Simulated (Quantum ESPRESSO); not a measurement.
# A series of single points on TiNi

System: TiNi (Pm-3m, 2 atoms in the cell).
Method: Kohn-Sham DFT of a periodic cell, rev-vdW-DF2, PseudoDojo 0.4.1 SR PBE standard, spin-polarised (Quantum ESPRESSO 7.5).

The 7 runs differ only in the geometry, by an even scaling of the cell at fixed fractional positions. The structure derives from a Materials Project entry.

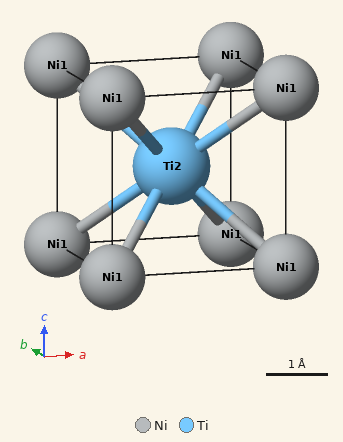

Figure 1. The structure of run 4 (ball-and-stick view of the cell of the calculation, seen slightly off an axis; atoms are numbered from 1 in the order of the input).

**Input of run 4**
```
&CONTROL
  calculation = 'scf'
  prefix = 'pwscf'
  outdir = './tmp'
  pseudo_dir = './pseudo'
  tprnfor = .true.
  tstress = .true.
  disk_io = 'nowf'
/
&SYSTEM
  ibrav = 0
  nat = 2
  ntyp = 2
  ecutwfc = 98
  nbnd = 25
  input_dft = 'vdw-df2-b86r'
  occupations = 'smearing'
  smearing = 'fd'
  degauss = 0.00367493
  nspin = 2
  starting_magnetization(1) = 0.0556
  starting_magnetization(2) = 0.0833
/
&ELECTRONS
  conv_thr = 4d-10
  electron_maxstep = 120
  mixing_beta = 0.3
/
ATOMIC_SPECIES
Ni    58.6934 Ni.upf
Ti    47.8670 Ti.upf
CELL_PARAMETERS angstrom
   2.9880661300    0.0000000000    0.0000000000
   0.0000000000    2.9880661300    0.0000000000
   0.0000000000    0.0000000000    2.9880661300
ATOMIC_POSITIONS crystal
Ni     0.0000000000    0.0000000000    0.0000000000
Ti     0.5000000000    0.5000000000    0.5000000000
K_POINTS automatic
5 5 5 0 0 0
```

Command:
```bash
OMP_NUM_THREADS=1 pw.x -in pw.in > pw.out
```

Run 3 differs from it as follows:
```diff
-   2.9880661300    0.0000000000    0.0000000000
-   0.0000000000    2.9880661300    0.0000000000
-   0.0000000000    0.0000000000    2.9880661300
+   2.9680113906    0.0000000000    0.0000000000
+   0.0000000000    2.9680113906    0.0000000000
+   0.0000000000    0.0000000000    2.9680113906
```

**Results, with one run withheld**

```csv
run,volume per atom (Å³),"free energy per atom, from the lowest run given (meV)",pressure (GPa)
1,12.539,30.37,12.41
2,12.806,13.44,7.96
3,13.073,?,?
4,13.340,0.00,0.35
5,13.606,2.15,−2.90
6,13.873,9.43,−5.82
7,14.140,21.33,−8.45
```

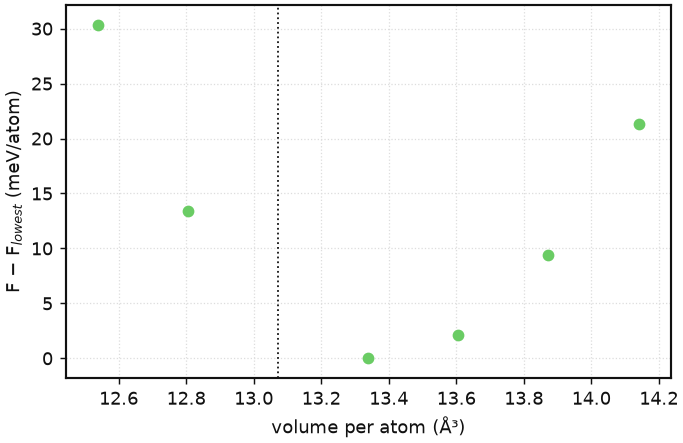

Figure 2. Free energy per atom of the runs given; the dotted line marks run 3.

Estimate the energy of run 3 from the others.

A cubic polynomial in V^(−2/3) (the Birch–Murnaghan form), fitted to the 6 runs given, misses them by at most 0.01 meV per atom. With x = V^(−2/3) − 0.17757 Å⁻², it reads F = −0.024656 + 32.221 x + 5.0443e+05 x² + 3.8275e+05 x³ (meV per atom). At run 3 it gives 3.55 meV per atom, and the run itself gives 3.55. The slope of the fit gives a pressure −dF/dV of 3.96 GPa there, and the run prints 3.95 GPa. The fit has its minimum at 13.368 Å³ per atom, where V d²F/dV² gives 169 GPa: the bulk modulus at this level, since symmetry fixes the shape and the positions.

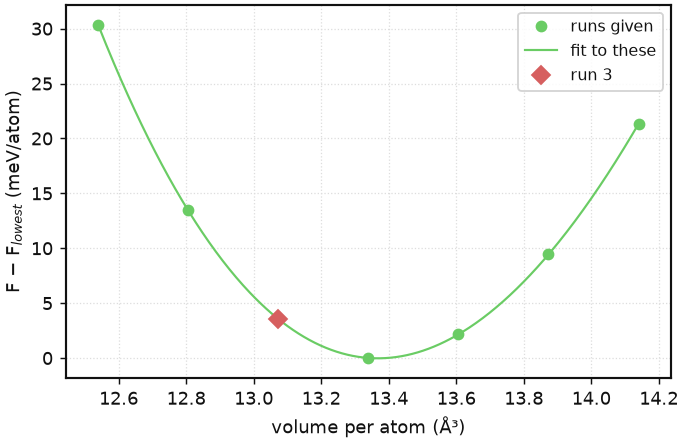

Figure 3. The fit and the withheld run.

**Some lines of the output (run 3)**
```
[...]
     total energy              =    -454.20992334 Ry
     total energy              =    -454.20991710 Ry
     total energy              =    -454.20996382 Ry
     total energy              =    -454.20996631 Ry
     total energy              =    -454.20996998 Ry
     total energy              =    -454.20997051 Ry
     total energy              =    -454.20997069 Ry
     total energy              =    -454.20997070 Ry
     total energy              =    -454.20997071 Ry
     the Fermi energy is    16.8931 ev
!    total energy              =    -454.20997071 Ry
     The total energy is F=E-TS. E is the sum of the following terms:
     Computing stress (Cartesian axis) and pressure
          total   stress  (Ry/bohr**3)                   (kbar)     P=       39.52
```

Notes: Also noted for this run: potentials made for another functional. Points of doubt noted for this run: coarse mesh; potentials made for another functional.

Cost: 7 timed runs behind this (rev-vdW-DF2 single point; inputs of 2 atoms) needed 91 s to 1.7 min of wall time each (median 93 s), on one thread of Arm Neoverse V1. The hosts were shared, so the times are rough.
